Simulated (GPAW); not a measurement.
# CdS (Fm-3m) in GPAW: convergence with basis set

Aim: find how far basis set must go before the results for CdS settle, at PBE. This setting moves, with any that are tied to it; all else stays.

Everything below comes from runs of GPAW 26.7.0. Logs are shortened: lines on timing, memory, paths and dates and some standing lists are left out, and cuts for length are marked. The log counts tension as positive stress, the text compression.

### 1 Starting point

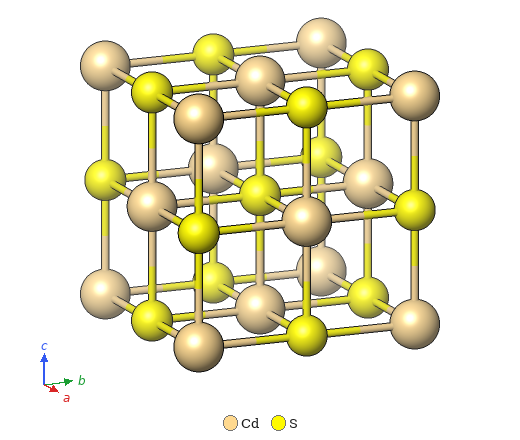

The structure, seen slightly off an axis (cadmium orange, sulfur yellow).

Measurements of this composition are mostly on another form, of space group No. 186.

### 2 With basis set lcao:sz(dzp)

Input file run.py:

```python
from ase.dft.bandgap import bandgap
from ase.io import read, write
from gpaw import GPAW

atoms = read('POSCAR')

calc = GPAW(mode='lcao',
            h=0.16,
            basis='sz(dzp)',
            xc='PBE',
            kpts={'size': (8, 8, 8), 'gamma': True},
            occupations={'name': 'fermi-dirac', 'width': 0.05},
            convergence={'density': 1e-05, 'energy': 1e-05},
            maxiter=100,
            txt='gpaw.txt')
atoms.calc = calc
energy = atoms.get_potential_energy()
forces = atoms.get_forces()
calc.write('gs.gpw')
write('result.traj', atoms)
print(f'Energy: {energy:.6f} eV')
print('Forces (eV/A):')
print(forces.round(4))
print('Fermi level:', round(calc.get_fermi_level(), 4), 'eV')
print(f'Gap: {bandgap(calc)[0]:.4f} eV, direct: {bandgap(calc, direct=True)[0]:.4f} eV')
```

Input file POSCAR:

```
CdS
1.0
    0.0000000000      2.7532440000      2.7532440000
    2.7532440000      0.0000000000      2.7532440000
    2.7532440000      2.7532440000      0.0000000000
Cd S
1 1
Direct
    0.0000000000      0.0000000000      0.0000000000
    0.5000000000      0.5000000000      0.5000000000
```

Potentials or basis: GPAW PAW data sets (gpaw-data 1.2.1), lcao:sz(dzp).

The run is started by

```
OMP_NUM_THREADS=1 python run.py
```

Run time: 48 s. Hardware: 1 thread of Arm Neoverse V1, shared host; peak memory 0.18 GiB.

Results:

| Item | Value |
| --- | --- |
| Free energy | -4.9180 eV |
| Band gap on the k mesh | 0.67 eV, indirect (least direct gap 1.54 eV) |

### 3 With basis set lcao:szp(dzp)

run.py, as its differences from that of step 2:

```diff
@@ -8,3 +8,3 @@
             h=0.16,
-            basis='sz(dzp)',
+            basis='szp(dzp)',
             xc='PBE',
```

POSCAR is that of step 2.

Potentials or basis: GPAW PAW data sets (gpaw-data 1.2.1), lcao:szp(dzp).

The run is started by

```
OMP_NUM_THREADS=1 python run.py
```

It took 85 s on 1 thread of Arm Neoverse V1, shared host; peak memory 0.19 GiB.

What came out:

* Free energy: -5.2519 eV
* Band gap on the k mesh: 0.23 eV, indirect (least direct gap 1.51 eV)

### 4 With basis set lcao:dz(dzp)

run.py, as its differences from that of step 3:

```diff
@@ -8,3 +8,3 @@
             h=0.16,
-            basis='szp(dzp)',
+            basis='dz(dzp)',
             xc='PBE',
```

POSCAR is that of step 3.

Potentials or basis: GPAW PAW data sets (gpaw-data 1.2.1), lcao:dz(dzp).

The run is started by

```
OMP_NUM_THREADS=1 python run.py
```

Wall time 70 s (1 thread of Arm Neoverse V1, shared host); peak memory 0.19 GiB.

What came out:

```
Free energy            : -5.2395 eV
Band gap on the k mesh : 0.69 eV, indirect (least direct gap 1.56 eV)
```

### 5 With basis set lcao:dzp

run.py, as its differences from that of step 4:

```diff
@@ -8,3 +8,3 @@
             h=0.16,
-            basis='dz(dzp)',
+            basis='dzp',
             xc='PBE',
```

POSCAR is that of step 4.

Potentials or basis: GPAW PAW data sets (gpaw-data 1.2.1), lcao:dzp.

The run is started by

```
OMP_NUM_THREADS=1 python run.py
```

It took 1.9 min on 1 thread of Arm Neoverse V1, shared host; peak memory 0.21 GiB.

It converged, with:

```yaml
Free_energy: -5.4940 eV
Band_gap_on_the_k_mesh: 0.29 eV, indirect (least direct gap 1.54 eV)
```

### 6 With basis set fd

run.py, as its differences from that of step 5:

```diff
@@ -6,5 +6,4 @@
 
-calc = GPAW(mode='lcao',
+calc = GPAW(mode='fd',
             h=0.16,
-            basis='dzp',
             xc='PBE',
@@ -12,2 +11,3 @@
             occupations={'name': 'fermi-dirac', 'width': 0.05},
+            nbands=18,
             convergence={'density': 1e-05, 'energy': 1e-05},
```

POSCAR is that of step 5.

Potentials or basis: GPAW PAW data sets (gpaw-data 1.2.1), fd.

The run is started by

```
OMP_NUM_THREADS=1 python run.py
```

Wall time 39 s (1 thread of Arm Neoverse V1, shared host); peak memory 0.26 GiB.

It converged, with:

```yaml
Free_energy: -6.0791 eV
Band_gap_on_the_k_mesh: 0.24 eV, indirect (least direct gap 1.55 eV)
```

### 7 With basis set pw

run.py, as its differences from that of step 6:

```diff
@@ -2,3 +2,4 @@
 from ase.io import read, write
-from gpaw import GPAW
+from ase.units import GPa
+from gpaw import GPAW, PW
 
@@ -6,4 +7,3 @@
 
-calc = GPAW(mode='fd',
-            h=0.16,
+calc = GPAW(mode=PW(600),
             xc='PBE',
@@ -18,2 +18,3 @@
 forces = atoms.get_forces()
+stress = atoms.get_stress()
 calc.write('gs.gpw')
@@ -23,2 +24,3 @@
 print(forces.round(4))
+print('Stress (GPa):', (stress / GPa).round(3))
 print('Fermi level:', round(calc.get_fermi_level(), 4), 'eV')
```

POSCAR is that of step 6.

Potentials or basis: GPAW PAW data sets (gpaw-data 1.2.1), pw.

The run is started by

```
OMP_NUM_THREADS=1 python run.py
```

gpaw.txt:

```text
__  _  _
 | _ |_)|_||  |
 |__||  | ||/\| - 26.7.0

Input parameters:
  mode=PW(ecut=600.0),
  convergence={'density': 1e-05, 'energy': 1e-05},
  kpts=MonkhorstPack(size=(8, 8, 8), gamma=True),
  maxiter=100,
  nbands=18,
  occupations=Occupations(name='fermi-dirac', width=0.05),
  xc=XC(name='PBE')

Diagonalizing LCAO Hamiltonian
Converting LCAO to pw mode

                S

       Cd

Atoms  # Å, Bohr magnetons
|   | symbol |        x |        y |        z |    initial magnetic moments |
|---|--------|----------|----------|----------|-----------------------------|
| 0 |     Cd | 0.000000 | 0.000000 | 0.000000 | ( 0.0000,  0.0000,  0.0000) |
| 1 |      S | 2.753244 | 2.753244 | 2.753244 | ( 0.0000,  0.0000,  0.0000) |

Unit cell  # Å
| periodic |        x |        y |        z |  lengths |    angles |
|----------|----------|----------|----------|----------|-----------|
|      yes | 0.000000 | 2.753244 | 2.753244 | 3.893675 | 60.000000 |
|      yes | 2.753244 | 0.000000 | 2.753244 | 3.893675 | 60.000000 |
|      yes | 2.753244 | 2.753244 | 0.000000 | 3.893675 | 60.000000 |

Number of symmetries: 48
Symmetry operations  # r_c * U_cc + t_c -> r_c
|    | kind |            matrix            |
|----|------|------------------------------|
|  0 |  σ   |  1, 0, 0,  1, 0,-1,  1,-1, 0 |
|  1 |  C2  |  1, 0, 0,  1,-1, 0,  1, 0,-1 |
|  2 |  E   |  1, 0, 0,  0, 1, 0,  0, 0, 1 |
|  3 |  σ   |  1, 0, 0,  0, 0, 1,  0, 1, 0 |
|  4 |  C4  |  1, 0,-1,  1, 0, 0,  1,-1, 0 |
|  5 |  S6  |  1, 0,-1,  1,-1, 0,  1, 0, 0 |
|  6 |  σ   |  1, 0,-1,  0, 1,-1,  0, 0,-1 |
|  7 |  C3  |  1, 0,-1,  0, 0,-1,  0, 1,-1 |
|  8 |  S6  |  1,-1, 0,  1, 0, 0,  1, 0,-1 |
|  9 |  C4  |  1,-1, 0,  1, 0,-1,  1, 0, 0 |
| 10 |  C3  |  1,-1, 0,  0,-1, 1,  0,-1, 0 |
| 11 |  σ   |  1,-1, 0,  0,-1, 0,  0,-1, 1 |
| 12 |  σ   |  0, 1, 0,  1, 0, 0,  0, 0, 1 |
| 13 |  C4  |  0, 1, 0,  0, 1,-1, -1, 1, 0 |
| 14 |  C3  |  0, 1, 0,  0, 0, 1,  1, 0, 0 |
| 15 |  S6  |  0, 1, 0, -1, 1, 0,  0, 1,-1 |
| 16 |  C2  |  0, 1,-1,  1, 0,-1,  0, 0,-1 |
| 17 |  σ   |  0, 1,-1,  0, 1, 0, -1, 1, 0 |
| 18 |  S4  |  0, 1,-1,  0, 0,-1,  1, 0,-1 |
| 19 |  C4  |  0, 1,-1, -1, 1, 0,  0, 1, 0 |
| 20 |  C3  |  0, 0, 1,  1, 0, 0,  0, 1, 0 |
| 21 |  σ   |  0, 0, 1,  0, 1, 0,  1, 0, 0 |
| 22 |  S6  |  0, 0, 1,  0,-1, 1, -1, 0, 1 |
| 23 |  C4  |  0, 0, 1, -1, 0, 1,  0,-1, 1 |
| 24 |  S4  |  0, 0,-1,  1, 0,-1,  0, 1,-1 |
| 25 |  C3  |  0, 0,-1,  0, 1,-1,  1, 0,-1 |
| 26 |  C2  |  0, 0,-1,  0,-1, 0, -1, 0, 0 |
| 27 |  S6  |  0, 0,-1, -1, 0, 0,  0,-1, 0 |
| 28 |  S4  |  0,-1, 1,  1,-1, 0,  0,-1, 0 |
| 29 |  C4  |  0,-1, 1,  0, 0, 1, -1, 0, 1 |
| 30 |  C2  |  0,-1, 1,  0,-1, 0,  1,-1, 0 |
| 31 |  σ   |  0,-1, 1, -1, 0, 1,  0, 0, 1 |
| 32 |  C3  |  0,-1, 0,  1,-1, 0,  0,-1, 1 |
| 33 |  S6  |  0,-1, 0,  0, 0,-1, -1, 0, 0 |
| 34 |  S4  |  0,-1, 0,  0,-1, 1,  1,-1, 0 |
| 35 |  C2  |  0,-1, 0, -1, 0, 0,  0, 0,-1 |
| 36 |  C2  | -1, 1, 0,  0, 1, 0,  0, 1,-1 |
| 37 |  S6  | -1, 1, 0,  0, 1,-1,  0, 1, 0 |
| 38 |  S4  | -1, 1, 0, -1, 0, 1, -1, 0, 0 |
| 39 |  C3  | -1, 1, 0, -1, 0, 0, -1, 0, 1 |
| 40 |  S6  | -1, 0, 1,  0, 0, 1,  0,-1, 1 |
| 41 |  C2  | -1, 0, 1,  0,-1, 1,  0, 0, 1 |
| 42 |  C3  | -1, 0, 1, -1, 1, 0, -1, 0, 0 |
| 43 |  S4  | -1, 0, 1, -1, 0, 0, -1, 1, 0 |
| 44 |  C2  | -1, 0, 0,  0, 0,-1,  0,-1, 0 |
| 45 |  i   | -1, 0, 0,  0,-1, 0,  0, 0,-1 |
| 46 |  σ   | -1, 0, 0, -1, 1, 0, -1, 0, 1 |
| 47 |  C2  | -1, 0, 0, -1, 0, 1, -1, 1, 0 |

BZ-sampling:
  Number of BZ points: 512
  Number of IBZ points: 29

  Monkhorst-Pack size: [8, 8, 8]
  Monkhorst-Pack shift: [0.0625, 0.0625, 0.0625]

K-points  # in reciprocal-cell coordinates
|     |                                coordinates |     weight |
|-----|--------------------------------------------|------------|
|   0 | (  0.00000000,   0.00000000,   0.00000000) | 0.00195312 |
|   1 | (  0.12500000,   0.12500000,   0.00000000) | 0.01171875 |
|   2 | (  0.12500000,   0.12500000,   0.12500000) | 0.01562500 |
|   3 | (  0.25000000,   0.12500000,   0.12500000) | 0.02343750 |
|   4 | (  0.25000000,   0.25000000,   0.00000000) | 0.01171875 |
|   5 | (  0.25000000,   0.25000000,   0.12500000) | 0.04687500 |
|   6 | (  0.25000000,   0.25000000,   0.25000000) | 0.01562500 |
|   7 | (  0.37500000,   0.25000000,  -0.37500000) | 0.04687500 |
|   8 | (  0.37500000,   0.25000000,   0.12500000) | 0.04687500 |
|   9 | (  0.37500000,   0.25000000,   0.25000000) | 0.04687500 |
| ... |                                            |            |
|  28 | (  0.50000000,   0.50000000,   0.50000000) | 0.00781250 |

Plane wave coefficients: 1411
Cutoff: 600.0 eV

Spin-components: 1 (collinear spins)
Bands:           18
Projectors:      11
Spin-degeneracy: 2
Datatype:        complex128

Parallelization:
  kpt:    1
  domain: 1
  band:   1

Density:
  Valence electrons: 18.0
  Components: 1
  Grid points: [24 24 24]
  Charge: 0.0  # |e|

Potential:
  Grid points: [24 24 24]

species:
  Cd:
    name:    Cadmium
    Z:       48.0
    valence: 12
    core:    36
    charge:  0.0  # [|e|]
    compensation charges:
      type: gauss
      rc: 0.38  # [Å]
      lmax: 2
    cutoffs:
      filter: 2.12  # [Å]
      core: 2.62  # [Å]
    projectors
    | kind |    occ | energy [eV] | rcut [Å] |
    |------|--------|-------------|----------|
    |   5s |  2.000 |      -5.655 |    1.191 |
    |   5p |  0.000 |      -1.186 |    1.228 |
    |   4d | 10.000 |     -11.739 |    1.164 |
    |    s |        |      21.556 |    1.191 |
    |    p |        |      26.026 |    1.228 |
    |    d |        |      15.473 |    1.164 |

    Using partial waves for Cd as LCAO basis

  S:
    name:    Sulfur
    Z:       16.0
    valence: 6
    core:    10
    charge:  0.0  # [|e|]
    compensation charges:
      type: gauss
      rc: 0.24  # [Å]
      lmax: 2
    cutoffs:
      filter: 1.77  # [Å]
      core: 1.66  # [Å]
    projectors
    | kind |    occ | energy [eV] | rcut [Å] |
    |------|--------|-------------|----------|
    |   3s |  2.000 |     -17.254 |    0.974 |
    |   3p |  4.000 |      -7.008 |    0.979 |
    |    s |        |       9.957 |    0.974 |
    |    p |        |      20.203 |    0.979 |
    |    d |        |       0.000 |    0.900 |

    Using partial waves for S as LCAO basis

Reference energy: -163030.738234  # eV

eigensolver:
  PPCG
  Converge bands: occupied
  niter=2

density mixing:
  MSR1-Mixer
  Pratt-step length: 0.05
  Maximum mixing coefficient: 0.75
  Old densities: 10
  SVD Regularization: 0.005
  Good broyden scale: 1.0
  Trust region scale: 1.0
  Backstep threshold: 4.0
  History deletion threshold: 6.0
  Fourier metric: weight=20.0, sigma=0.015

occupation numbers:
  Fermi-Dirac:
    width: 0.0500  # eV

poisson solver:
  ecut: 4800.0  # eV

xc functional:
  name: PBE with 2 nearest neighbor stencil

convergence criteria:
- Maximum integral of absolute [dens]ity change: 1e-05 electrons / valence electron
- Maximum [total energy] change in last 3 cyles: 1e-05 eV / valence electron
- Maximum integral of absolute [eigenst]ate change: 4e-08 eV^2 / valence electron
maximum number of iterations: 100

SCF iterations
|iter     | |      energy | eigst |  dens |
|---------|-|-------------|-------|-------|
|iter:   1| |   -6.625876 | -0.54 |       |
|iter:   2| |   -6.501024 | -2.34 | -1.11 |
|iter:   3| |   -6.068716 | -1.47 | -1.15 |
|iter:   4| |   -6.066688 | -3.52 | -1.77 |
|iter:   5| |   -6.066351 | -4.00 | -2.21 |
|iter:   6| |   -6.066390 | -5.77 | -3.10 |
|iter:   7| |   -6.066396c| -6.63 | -3.58 |
|iter:   8| |   -6.066396c| -7.54c| -4.72 |
|iter:   9| |   -6.066396c| -8.36c| -5.37c|

Converged in 9 steps
Energy contributions relative to reference atoms: (reference = -163030.738234)

Energy contributions:
  Kinetic:          16.913978
  Coulomb:         -15.015631
  Zero:              0.133464
  External:          0.000000
  Xc:               -8.097650
  Entropy:          -0.001115
  Spinorbit:         0.000000
  ----------------------------
  Free energy:      -6.066954
  Extrapolated:     -6.066396

dipole moment: (-17.985760, -17.985760, -17.985760)  # |e|*Ang

Fermi level: 5.624
Eigenvalues  # (at kpt = [0.000, 0.000, 0.000])
| band index |      eig [eV] | occ [0-2] |
|------------|---------------|-----------|
|          0 |        -7.244 |     2.000 |
|          1 |        -2.092 |     2.000 |
|          2 |        -2.092 |     2.000 |
|          3 |        -2.091 |     2.000 |
|          4 |        -2.091 |     2.000 |
|          5 |        -2.091 |     2.000 |
[... 10 lines left out ...]
|         16 |        16.699 |     0.000 |
|         17 |        17.483 |     0.000 |

Gap: 0.242 eV
Transition (v -> c):
  (s=0, k=28, n=8, [0.50, 0.50, 0.50]) -> (s=0, k=24, n=9, [0.50, 0.50, 0.00])
Direct/indirect transitions are different
Direct gap: 1.554 eV
Transition at: (s=0, k=0, n=8, [0.00, 0.00, 0.00])

Forces  # eV/Ang
|        x |       y |       z |
|----------|---------|---------|
|  0.00000 | 0.00000 | 0.00000 |  # Cd   0
| -0.00000 | 0.00000 | 0.00000 |  # S    1

Stress tensor  # eV/Ang^3
|        x |        y |        z |
|----------|----------|----------|
| 0.004382 | 0.000000 | 0.000000 |
| 0.000000 | 0.004382 | 0.000000 |
| 0.000000 | 0.000000 | 0.004382 |

# Writing to gs.gpw (mode='')
```

Wall time 17 s (1 thread of Arm Neoverse V1, shared host); peak memory 0.16 GiB.

Results:

```
Free energy            : -6.0670 eV
Pressure               : -0.7 GPa
Band gap on the k mesh : 0.24 eV, indirect (least direct gap 1.55 eV)
```

### 8 The series at a glance

```tsv
basis set	energy less the tightest run, at zero smearing (meV/atom)	gap on the mesh (eV)	SCF cycles	CPU time (s)	peak memory (GiB)
lcao:sz(dzp)	574.21	0.671	8	48	0.18
lcao:szp(dzp)	407.55	0.230	8	85	0.19
lcao:dz(dzp)	413.46	0.686	8	69	0.19
lcao:dzp	286.43	0.286	8	110	0.21
fd	-6.08	0.243	10	39	0.26
pw	0.00	0.242	9	17	0.16
```

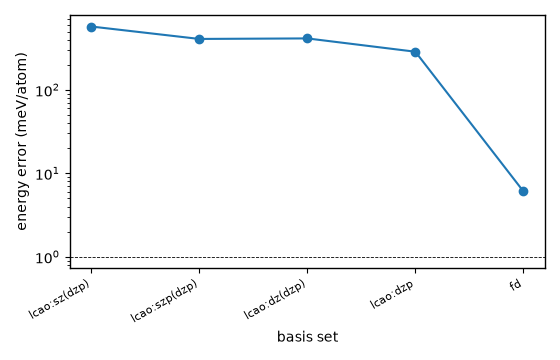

Size of the energy error against the tightest run, which is left out; errors under 0.01 meV/atom are drawn at 0.01, and the dashed line marks 1 meV/atom.

Against the tightest run, the gap on the mesh stays within 0.01 eV from fd on. Not settled before the last step: the energy (to 1 meV/atom). The tightest run that finished is the yardstick and may itself not be fully converged.
